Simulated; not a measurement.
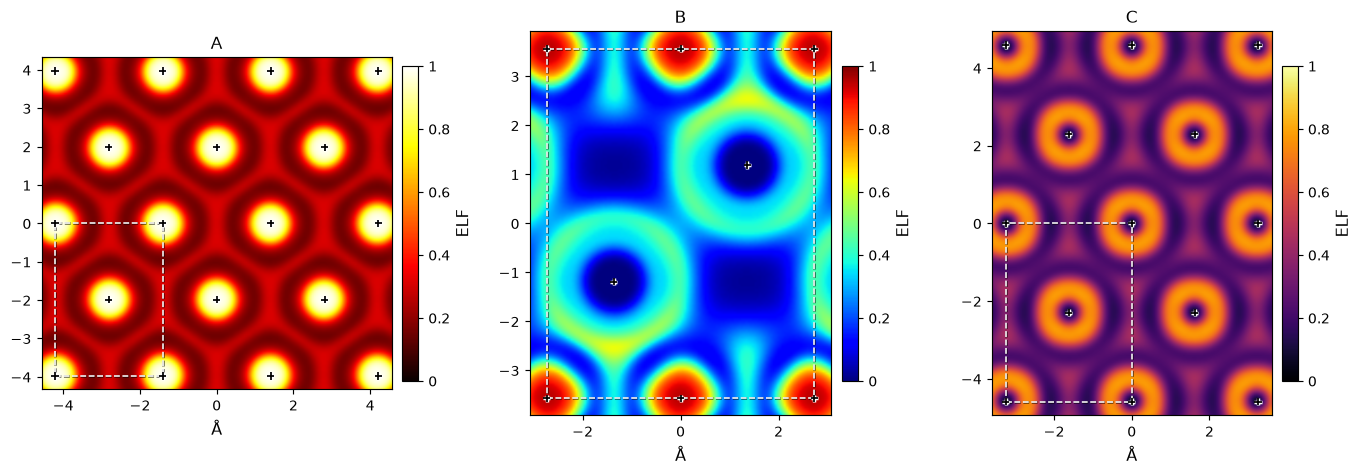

The electron localisation function of 3 systems, each on a plane through atoms (crosses mark nuclei in the plane).

Computed with DFT, PAW plane waves, PBE.

System 1: Nb, the (101) plane of the conventional cell. Space group Im-3m; built by placing these elements on a known structure type; computed pressure about 11 GPa in this cell; computed without spin polarisation.

```
Nb
1.0
     3.24844    0.00000    0.00000
     0.00000    3.24844    0.00000
     0.00000    0.00000    3.24844
Nb
2
Direct
  0.00000 0.00000 0.00000
  0.50000 0.50000 0.50000
```

System 2: CrSb, the (110) plane of the conventional cell. Space group P6₃/mmc; computed pressure about −7 GPa in this cell; computed without spin polarisation.

System 3: Co, the (11̄0) plane of the conventional cell. Space group Im-3m; built by placing these elements on a known structure type; computed pressure about −11 GPa in this cell; computed without spin polarisation.

### Which map belongs to which system?

Panel A is system 3, Co: the plane holds Co. Co–Co (2.43 Å): the ELF is about 0.25 at the midpoint: no shared electron pair shows on this line. Panel B is system 2, CrSb: the plane holds Cr and Sb. Cr–Cr (2.73 Å): the ELF is about 0.35 at the midpoint. Panel C is system 1, Nb: the plane holds Nb. Nb–Nb (2.81 Å): the ELF is about 0.25 at the midpoint; no shared electron pair shows on this line.

Run times: 3 timed runs behind this took 6.9 to 28 s of wall time each, on one thread (processor not recorded). The program was a development build.
